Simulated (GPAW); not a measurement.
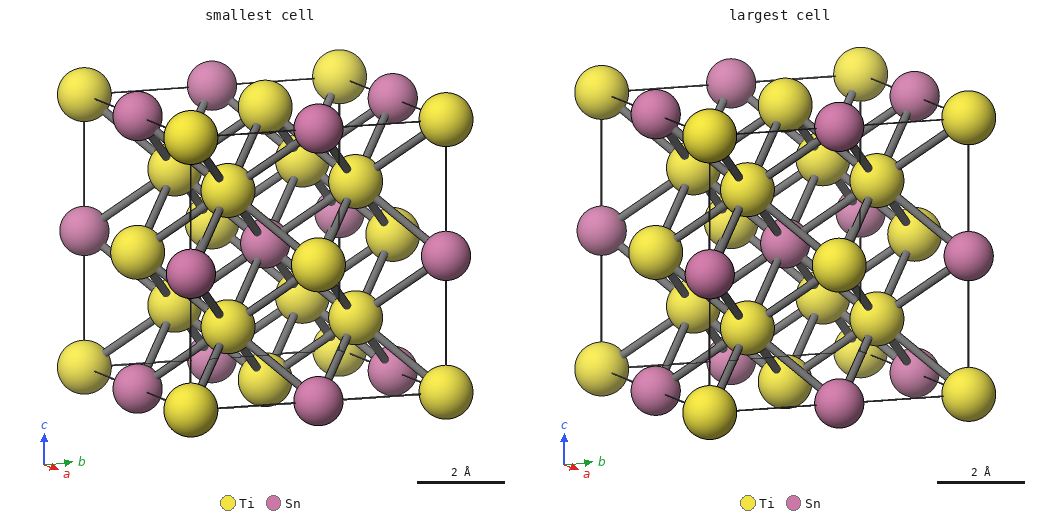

Ti3Sn, D0₃ (BiF₃ or Fe₃Al type), space group Fm-3m (No. 225), relaxed (cell and atoms, zero pressure) with five choices of dispersion term on top of PBEsol; the smallest and the largest of the relaxed conventional cells are drawn to one scale (sticks follow a distance rule). The start was a structure listed in the Materials Project. Other forms of this composition are known.

Alike in all runs: GPAW 26.7.0; functional PBEsol; potentials PAW data sets generated in the run's folder for this functional; cutoff 600 eV; k mesh 7 × 7 × 7 on the run's cell of 4 atoms; occupations fermi-dirac, width 0.05 eV; no spin polarisation; no spin-orbit coupling. All runs are metallic.

| level | volume (Å³/atom) | a (Å) |
| --- | --- | --- |
| D3(BJ)-ATM | 16.58 | 6.425 |
| none | 17.19 | 6.503 |
| D3 | 16.63 | 6.432 |
| D4 | ? | ? |
| D3(BJ) | 16.45 | 6.408 |

Question: What does D4 give?

Answer: Volume 16.98 Å³/atom; a 6.477 Å. That is between D3 and none in volume.

Question: Order the levels by the relaxed volume, smallest first.

Answer: D3(BJ) (16.45 Å³/atom), D3(BJ)-ATM (16.58 Å³/atom), D3 (16.63 Å³/atom), D4 (16.98 Å³/atom), none (17.19 Å³/atom). Rows within a few tenths of a per cent can't be told apart.

Caveat: later steps reuse the first step's grids; pairwise dispersion terms can overbind metals strongly.

Cost: 5 timed runs behind this (inputs of 4 atoms) took 98 s to 2.8 min of wall time each (median 1.7 min), on one thread of AMD EPYC 9R45 (Zen 5). For example: PBEsol cell relaxation, 1.7 min; PBEsol+D3(BJ) cell relaxation, 1.7 min; PBEsol+D3 cell relaxation, 1.7 min; PBEsol+D4 cell relaxation, 2.8 min. This isn't a like-for-like benchmark. The hosts were shared, so the times are rough.
